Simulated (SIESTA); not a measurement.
**A series of single points on Se**

System: Se (P3₁21, 3 atoms in the cell).
Method: Kohn-Sham DFT of a periodic cell, LDA, PseudoDojo 0.4 standard, converted to PSML, no spin polarisation (SIESTA 5.4.2).

The 7 runs differ only in the geometry, by an even scaling of the cell at fixed fractional positions. The structure derives from an entry of the Crystallography Open Database.

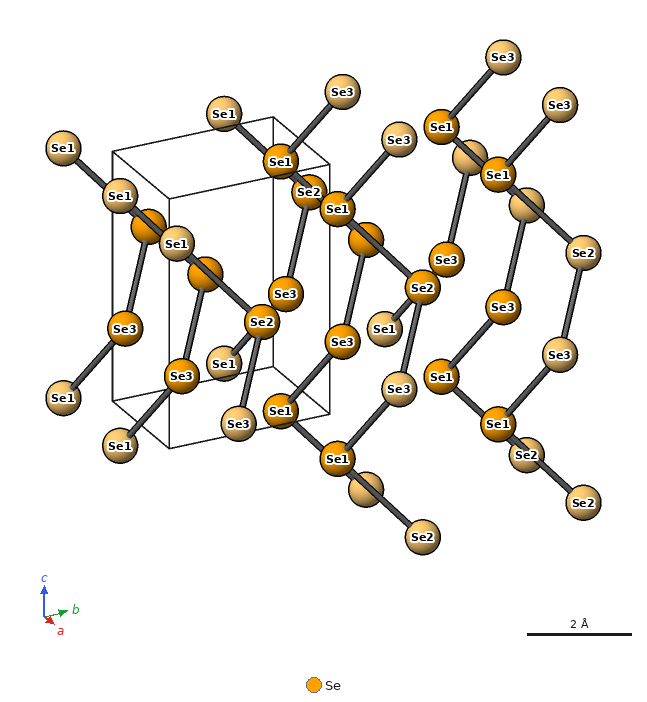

Figure 1. The structure of run 4 (ball-and-stick view of the cell of the calculation, repeated 2 × 2 × 1, seen slightly off an axis; neighbours outside the cell are drawn fainter; atoms are numbered from 1 in the order of the input). An atom can appear more than once, as a periodic image.

### Input of run 4
```
SystemName                      Selenium
SystemLabel                     Se
NumberOfSpecies                 1
NumberOfAtoms                   3
%block ChemicalSpeciesLabel
  1  34 Se
%endblock ChemicalSpeciesLabel

LatticeConstant                 1.0 Ang
%block LatticeVectors
     4.3662000000     0.0000000000     0.0000000000
    -2.1831000000     3.7812401180     0.0000000000
     0.0000000000     0.0000000000     4.9536000000
%endblock LatticeVectors
AtomicCoordinatesFormat         Fractional
%block AtomicCoordinatesAndAtomicSpecies
     0.7746000000     0.7746000000     0.0000000000  1  Se
     0.0000000000     0.2254000000     0.6666666667  1  Se
     0.2254000000     0.0000000000     0.3333333333  1  Se
%endblock AtomicCoordinatesAndAtomicSpecies

%block kgrid.MonkhorstPack
    7   0   0  0.0
    0   7   0  0.0
    0   0   6  0.0
%endblock kgrid.MonkhorstPack
XC.Functional                   LDA
XC.Authors                      PW92
PAO.BasisSize                   DZP
PAO.EnergyShift                 0.003 Ry
Mesh.Cutoff                     500 Ry
OccupationFunction              FD
ElectronicTemperature           0.05 eV
MaxSCFIterations                120
SCF.MustConverge                false
SCF.Mixer.Method                Pulay
SCF.Mixer.Weight                0.25
SCF.Mixer.History               8
SCF.DM.Tolerance                5.0e-05
SCF.H.Tolerance                 1.0e-03 eV
WriteForces                     true
Charge.Mulliken                 end
BandLinesScale                  ReciprocalLatticeVectors
%block BandLines
    1    0.000000   0.000000   0.000000  \Gamma
   10    0.500000   0.000000   0.000000  M
    6    0.333333   0.333333   0.000000  K
   12    0.000000   0.000000   0.000000  \Gamma
    8    0.000000   0.000000   0.500000  A
   10    0.500000   0.000000   0.500000  L
    6    0.333333   0.333333   0.500000  H
   12    0.000000   0.000000   0.500000  A
    1    0.500000   0.000000   0.500000  L
    8    0.500000   0.000000   0.000000  M
    1    0.333333   0.333333   0.000000  K
    8    0.333333   0.333333   0.500000  H
%endblock BandLines
%block PAO.Basis
  Se 4
  n=4 0 2
    5.129 0.000
  n=4 1 2
    6.695 0.000
  n=3 2 2
    2.657 0.000
  n=4 2 1
    6.695
%endblock PAO.Basis
```

Command:
```bash
siesta Se.fdf > Se.out 2>&1
```

Lattice vectors (Å) and fractional positions of run 4:
```
   4.366200    0.000000    0.000000
  -2.183100    3.781240    0.000000
   0.000000    0.000000    4.953600
Se  0.774600  0.774600  0.000000
Se -0.000000  0.225400  0.666667
Se  0.225400  0.000000  0.333333
```

Run 6 has the same physical settings and fractional positions; its lattice vectors (Å) are:
```
   4.423657    0.000000    0.000000
  -2.211828    3.830999    0.000000
   0.000000    0.000000    5.018786
```

### Results, with one run withheld

```csv
run,volume per atom (Å³),"free energy per atom, from the lowest run given (meV)",pressure (GPa),gap on the mesh (eV)
1,25.625,64.86,7.30,1.04
2,26.170,42.73,5.73,1.02
3,26.716,25.73,4.30,1.00
4,27.261,13.38,2.99,0.98
5,27.806,5.26,1.82,0.97
6,28.351,?,?,?
7,28.896,0.00,−0.20,0.93
```

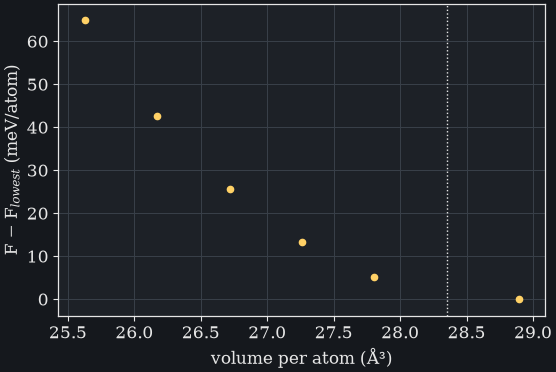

Figure 2. Free energy per atom of the runs given; the dotted line marks run 6.

Estimate the energy of run 6 from the others.

A cubic polynomial in V^(−2/3) (the Birch–Murnaghan form), fitted to the 6 runs given, misses them by at most 0.01 meV per atom. With x = V^(−2/3) − 0.11099 Å⁻², it reads F = 17.769 + 7956.7 x + 8.9168e+05 x² + 1.068e+06 x³ (meV per atom). At run 6 it gives 0.91 meV per atom, and the run itself gives 0.91. The slope of the fit gives a pressure −dF/dV of 0.76 GPa there, and the run prints 0.76 GPa. The fit has its minimum at 28.776 Å³ per atom, where V d²F/dV² gives 49.2 GPa. Cell shape and fractional positions are held, so this is the stiffness under even scaling; the relaxed bulk modulus wasn't computed and can be far lower in a crystal of layers, chains or molecules like this one. The gap on the mesh goes, without turning, from 1.04 eV in run 1 to 0.93 eV in run 7; run 6 has 0.95 eV. These are gaps of this functional on this mesh, which can miss the band edges; they aren't the measured gap.

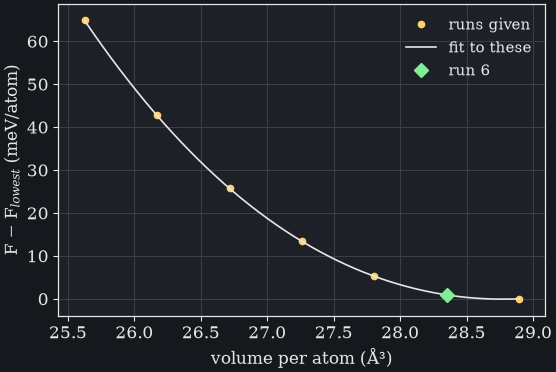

Figure 3. The fit and the withheld run.

### Some lines of the output (run 6)
```
[...]
outcell: Cell volume (Ang**3)        :     85.0535
stepf: Fermi-Dirac step function
siesta: Etot    =     -9889.675360
siesta: FreeEng =     -9889.675360
        iscf     Eharris(eV)        E_KS(eV)     FreeEng(eV)     dDmax    Ef(eV) dHmax(eV)
siesta: E_KS(eV) =            -9889.9284
siesta: E_KS - E_eggbox =     -9889.9284
siesta: Etot    =     -9889.928404
siesta: FreeEng =     -9889.928408
siesta:         Fermi =      -4.473738
siesta: Cell volume =         85.053493 Ang**3
    Orbital volume contribution        =           2.045913 eV
```

Notes: Points of doubt noted for this run: mulliken charges of long orbitals. With a small basis of atomic orbitals these values can differ much from converged plane-wave results.

Wall time of the runs with 3 atoms in the input: LDA single point (6 runs), 15 to 17 s each; LDA band structure, 16 s. They ran on one thread of Arm Neoverse V2. Each time covers all that its run computed. The hosts were shared with other jobs, which can slow a run.
